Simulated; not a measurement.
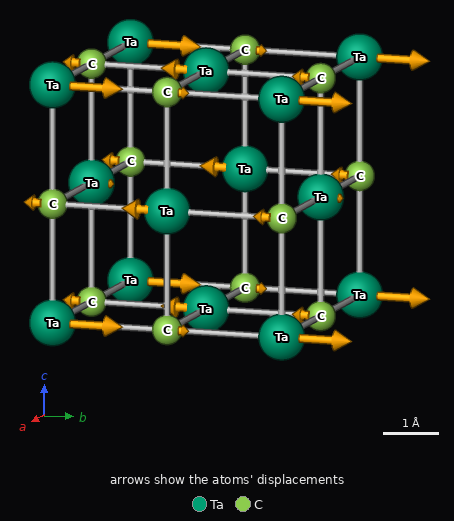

Lattice vibrations of solid Ta4C3, space group Pm-3m (No. 221), at the zone centre. The optical levels lie at 104 (×3), 170 (×3), 172 (×3), 550 (×3), 594 (×3), 614 (×3) cm⁻¹. One mode is drawn. The orange arrows are the displacements of the atoms (eigenvector over the root of the mass), of arbitrary overall length and sign. A ball-and-stick model of the cell of the calculation, seen slightly off an axis.

Method: DFT r2SCAN, scalar-relativistic, plane waves, PAW. Set-up: plane-wave cutoff 500 eV; k-point mesh 10 × 10 × 10; occupations gaussian; smearing width 0.15 eV; no spin polarisation.

Question: Which of these frequencies is the drawn mode's?

Answer: The level at 170 cm⁻¹. This is the T₁u mode (triply degenerate; one member of the set is drawn), optical level 2 of 6, counted from below, infrared-active by symmetry. All motion is along b; the kinetic energy is shared as Ta 99 %, C 1 %. In this calculation the crystal has no gap, so free carriers would screen its infrared response.

Cost: the r2SCAN phonon run behind this needed 4.6 min (wall time) on 2 threads of Intel Xeon Platinum 8259CL (Skylake/Cascade Lake), with a peak memory of 1.4 GiB. The host was shared, and the program was a development build.
